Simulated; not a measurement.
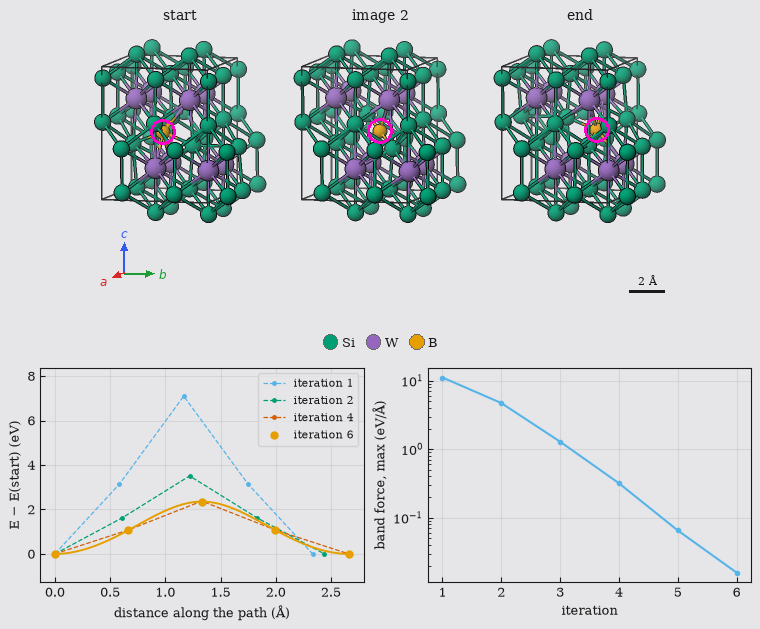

A nudged-elastic-band calculation for a defect cell of composition Si₁₆BW₈ (25 atoms in the cell). Images are numbered from 0 (start) to 4 (end). The plot follows the band through its iterations. Style: ball-and-stick. Shown: the simulation cell (origin moved), slightly off an axis. The moving atom is ringed, with any periodic copies. Bonds to atoms that aren't drawn are left out.

The calculation used DFT PBE, scalar-relativistic, plane waves, PAW. Set-up: plane-wave cutoff 420 eV; k-point mesh 4 × 4 × 3; Gaussian smearing 0.1 eV; 3 movable images; climbing image.

Judge this run.

The run is converged, with reservations. The band converged in 6 iterations. The largest component of the band force went from 11 to 0.016 eV/Å. The climbing image converged on the top of the path. Its curvatures weren't checked. The first iteration put the highest image at 7.10 eV. The two ends have the same energy, and the highest point, image 2, lies 2.36 eV above the start.

Limits of the set-up: the periodic images lie only 6.5 Å apart, so the values are limited by the cell's size.

The run took 5.6 min on 4 threads of Intel(R) Xeon(R) Platinum 8488C (Sapphire Rapids) (shared host), peak memory 3.2 GiB.
